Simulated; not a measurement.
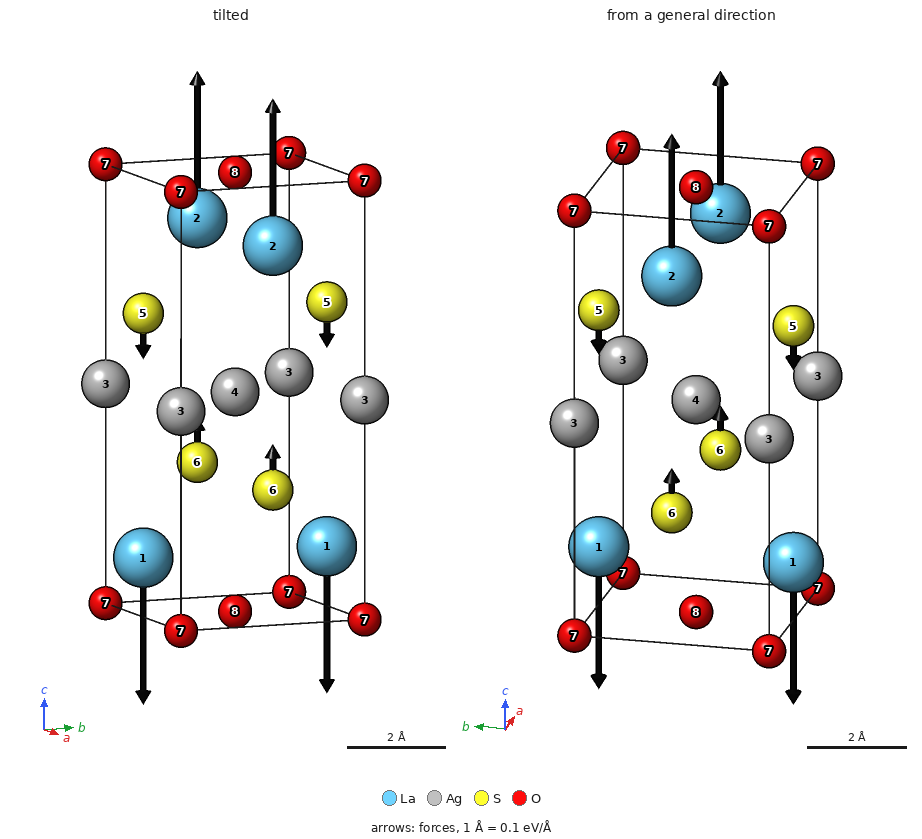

A spheres-only rendering, viewed slightly off an axis and from a general direction. The simulation cell is drawn as a box. The arrows are the computed forces on the atoms.

System: LaAgSO. Electronic-structure method: unnamed code, DFT, PBE0, plane waves, PAW. Parameters: 420 eV cutoff, k-mesh 4×4×2, no spin polarisation.

Are the atoms in equilibrium?

Answer. No. The atoms still feel forces of up to about 0.25 eV/Å, far above a usual threshold of 0.01 to 0.03 eV/Å.

Find the atom with the largest force.

Answer. La1 and La2, about 0.25 eV/Å.

It goes back to a structure as deposited in the Crystallography Open Database. Earlier steps of the study may have refined or changed the cell and positions. An electronic-structure calculation with the program was run on it.

The PBE0 single point behind this (8 atoms in its input) needed 1.8 min on one NVIDIA H100 GPU, with 2 threads of AMD EPYC 7R13 (Zen 3). The host was shared, so the time is rough. The program was a development build.
